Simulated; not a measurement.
# Calculations on Cd2Hg

## 1. Relaxation

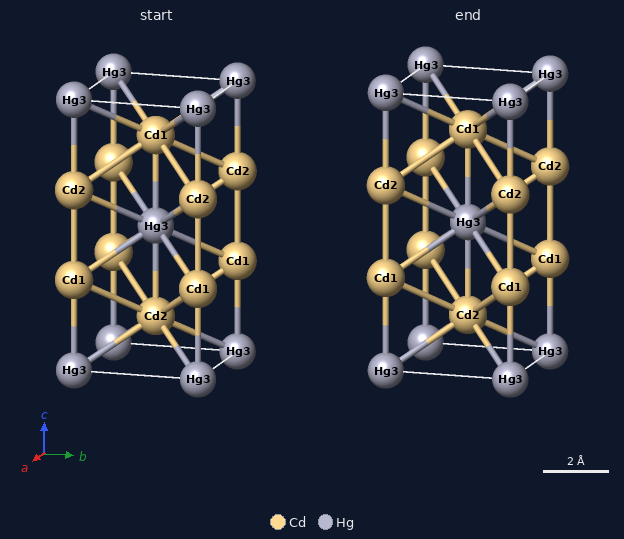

The structure of solid Cd₂Hg (set up in I4/mmm) before (left) and after (right) a relaxation, at one scale.

Style: ball-and-stick. Shown: the conventional cell (2 times the calculation's cell), slightly off an axis. Lengths and directions refer to the drawn axes.

The calculation used DFT PBE, scalar-relativistic, plane waves, PAW.

Input file:
```yaml
crystal:
  lattice:
    - [-2.0090242229, 2.0090242229, 4.2908676825]
    - [2.0090242229, -2.0090242229, 4.2908676825]
    - [2.0090242229, 2.0090242229, -4.2908676825]
  atoms:
    - { symbol: Cd, position: [0.33421011, 0.33421011, 0.0] }
    - { symbol: Cd, position: [0.66578988, 0.66578988, 0.0] }
    - { symbol: Hg, position: [0.0, 0.0, 0.0] }
basis:
  ecutwfc: 420
kpoints:
  mp_grid: { grid: [14, 14, 14] }
hamiltonian:
  xc: pbe
scf:
  occupations: { method: gaussian, width: 0.1 }
output:
  forces: true
  stress: true
  eigenvalues: true
relax:
  adjacent_minimum: "off"
  f_tol: 0.005
  max_steps: 80
  cell: { stress_tol: 0.05 }
```

**What changed between the two?**

The largest moves relative to the cell, 0.005 Å, are those of Cd1 and Cd2. Cd2 goes along +c. Hg stays in place. The drawn cell changes as follows: a = b 4.018 → 4.035 Å (+0.4 %), c 8.582 → 8.807 Å (+2.6 %); the volume changes by +3.5 %. Some distances before and after: Cd1–Cd2 2.846 → 2.929 Å, Cd1–Hg3 2.868 → 2.939 Å, Cd1–Hg3 (another image) 3.178 → 3.207 Å, Cd1–Cd2 (another image) 3.188 → 3.212 Å. The space group stays I4/mmm (No. 139). After 4 accepted moves (5 points after the start) the energy has fallen by 7.0 meV per atom. Largest force component: 0.042 eV/Å at the start, under 0.0001 eV/Å at the end. Pressure: 1.96 GPa at the start and −0.01 GPa at the end. At 1 point the geometry stayed and the basis and grid were re-selected for the new cell (energy shift of 0.3 meV per atom at most each time). The run took of the order of 100 core-seconds on a shared host.

## 2. A change

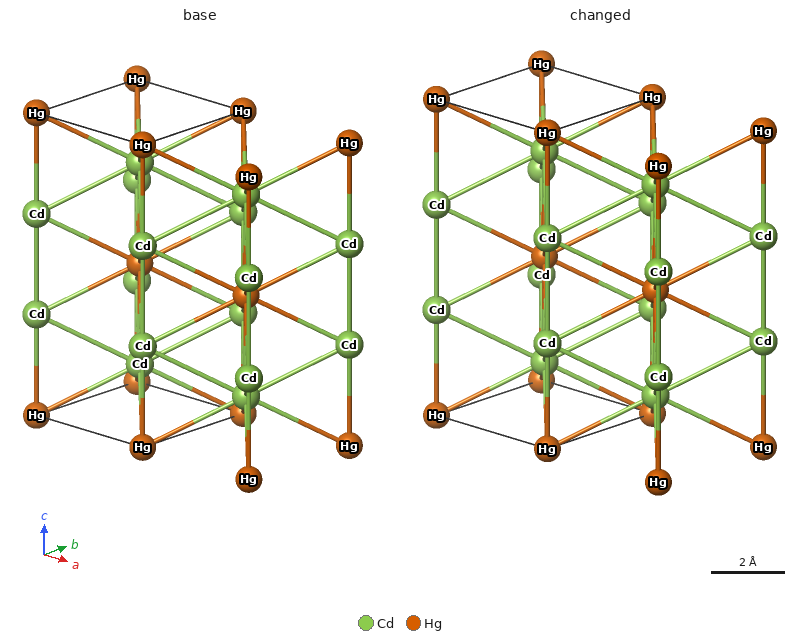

Left: solid Cd2Hg (set up in I4/mmm). Right: the same structure after one change, at the same scale. A ball-and-stick model of the cell of the calculation, repeated 2 × 1 × 1 with one cell outlined, seen from a free direction.

Method: DFT PBE, scalar-relativistic, plane waves, PAW. Set-up: plane-wave cutoff 420 eV; k-point mesh 10 × 10 × 4; occupations gaussian; smearing width 0.1 eV; no spin polarisation.

Q: What was changed?

A: Equal strain along all axes, +4.5 %, is applied. The cell is then held and the atoms relaxed.

Q: And its effect?

A: The drawn cell changes as follows: a = b 4.035 → 4.217 Å (+4.5 %), c 8.807 → 9.203 Å (+4.5 %); the volume changes by +14.1 %. The atoms keep their places relative to the cell (all moves are under 0.005 Å). Some distances before and after: Cd–Hg 3.207 → 3.353 Å, Cd–Cd 3.212 → 3.354 Å, Cd–Cd 2.929 → 3.065 Å, Cd–Hg 2.939 → 3.069 Å. The space group stays I4/mmm (No. 139). The energy rises by 41.9 meV per atom. The pressure goes from 0.0 to −3.2 GPa. The principal stresses (compression positive) are −3.7 GPa along c and −2.9 GPa across it.

## 3. Series

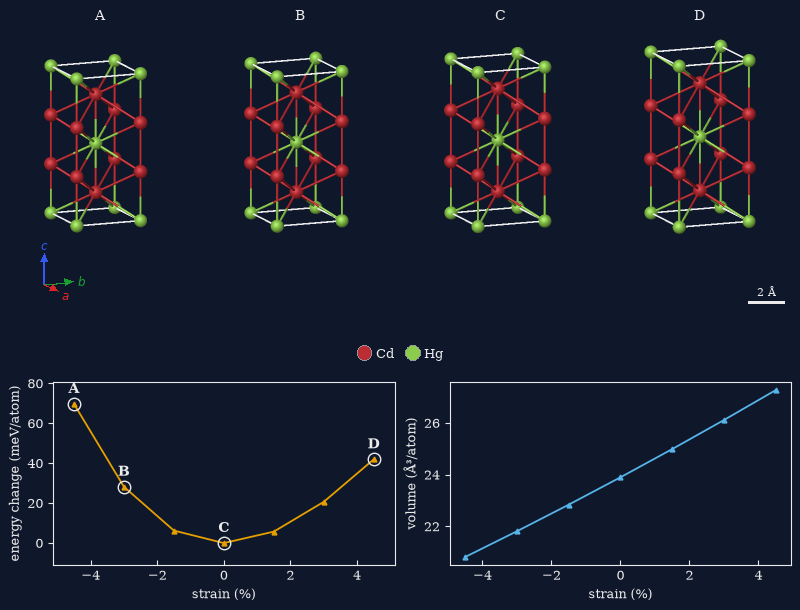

Members of a series of calculations on crystalline Cd₂Hg (set up in I4/mmm), marked on the first curve. A ball-and-stick model of the cell of the calculation, seen slightly off an axis.

Computed with an electronic-structure code, DFT PBE, scalar-relativistic, plane waves, PAW. Settings: plane-wave cutoff 420 eV; k-point mesh 10 × 10 × 4; occupations gaussian; smearing width 0.1 eV; no spin polarisation.

### Describe the series.

Equal strain along all axes, cell held, atoms relaxed. A (strain −4.5 %): energy change 69.7 meV/atom, volume 20.82 Å³ per atom. B (strain −3.0 %): energy change 28.2 meV/atom, volume 21.81 Å³ per atom. C (strain 0.0 %): energy change 0.0 meV/atom, volume 23.90 Å³ per atom. D (strain 4.5 %): energy change 41.9 meV/atom, volume 27.27 Å³ per atom. The rest compares A with D. The drawn cell changes as follows: a = b 3.854 → 4.217 Å (+9.4 %), c 8.410 → 9.203 Å (+9.4 %); the volume changes by +31.0 %. Some distances before and after: Cd–Cd 3.065 → 3.354 Å, Cd–Hg 3.064 → 3.353 Å, Cd–Hg 2.804 → 3.069 Å.
